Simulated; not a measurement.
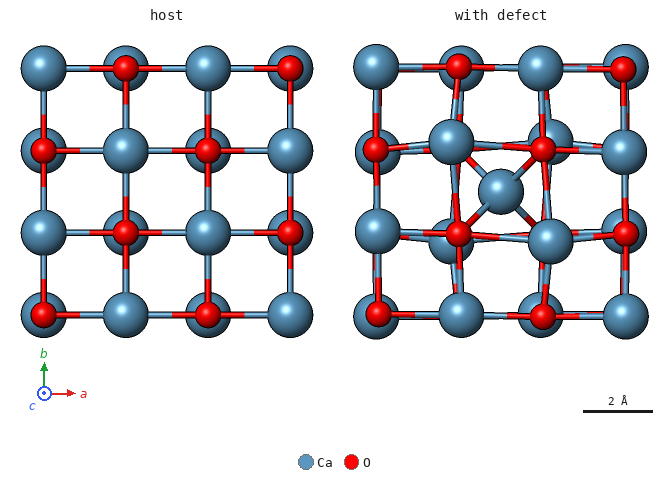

Left: perfect CaO. Right: the same region with one point defect, after relaxing the atoms in a supercell of 32 sites. The picture is a ball-and-stick view of the atoms within 5.4 Å of one point, in a slice 4.2 Å thick across the line of sight, seen along the c axis.

Theory: DFT PBE, scalar-relativistic, plane waves, PAW. (plane-wave cutoff 420 eV; k-point mesh 2 × 2 × 2; occupations gaussian; smearing width 0.01 eV; mesh shifted by (0.5, 0.5, 0.5); no spin polarisation) The cell is small and the k-mesh coarse, so the numbers are rough. The axes drawn are those of the host's conventional cell.

Q: Which defect is it?

A: An extra calcium atom is put between the host's atoms (an interstitial).

The charge state of the cell is 0.

Q: How does the lattice respond?

A: The Ca atom starts with 4 O at 2.09 Å, 4 Ca at 2.09 Å around its place and ends with 4 O at 2.15 Å, 4 Ca at 2.53 Å. Of the host's atoms, a calcium atom moves furthest from its site, by 0.44 Å. Relaxing the atoms from the host's sites lowers the energy by 5.07 eV. At a tolerance of 0.02 Å the relaxed supercell has space group I-43m.

Wall time of the runs, where recorded: PBE single point (32 atoms), 3.3 s on 4 threads of Arm Neoverse V2; PBE relaxation (33 atoms), 27 s on 4 threads of Intel Xeon Platinum 8488C (Sapphire Rapids). This isn't a like-for-like benchmark. The machines were shared, and the program was a development build.
